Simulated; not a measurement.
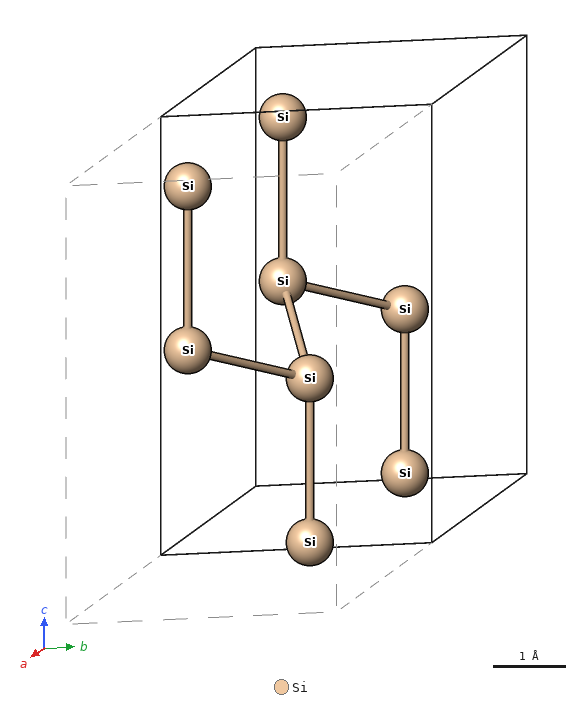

Shown here is a ball-and-stick view of the crystal, taken slightly off an axis. The structure is repeated 2×1×1 times; solid lines mark one conventional unit cell.

Si, space group P6_3/mmc (No. 194), a = 3.83 Å, b = 3.83 Å, c = 6.34 Å, α = 90.00°, β = 90.00°, γ = 120.00°.

The numbers come from G0W0 on HSE06, plane waves, PAW, using a cutoff energy of 420 eV, a 6×6×2 sampling of the Brillouin zone, no spin polarisation.

What does the calculation say: metal or gapped?

Answer. A semiconductor with a GW gap of 1.14 eV on the k-mesh; by the Kohn–Sham levels that the GW step starts from, with a gap of 0.97 eV, indirect; the smallest direct gap is 1.70 eV.

The starting point was a structure listed in the Materials Project. Earlier steps of the study may have refined or changed the cell and positions. It was run through an electronic-structure code as a DFT input.

The run behind this (4 atoms in its input) took 4.1 min on 2 threads of Arm Neoverse V2, with a peak memory of 1.4 GiB. The host was shared with other jobs. The program was a development build.
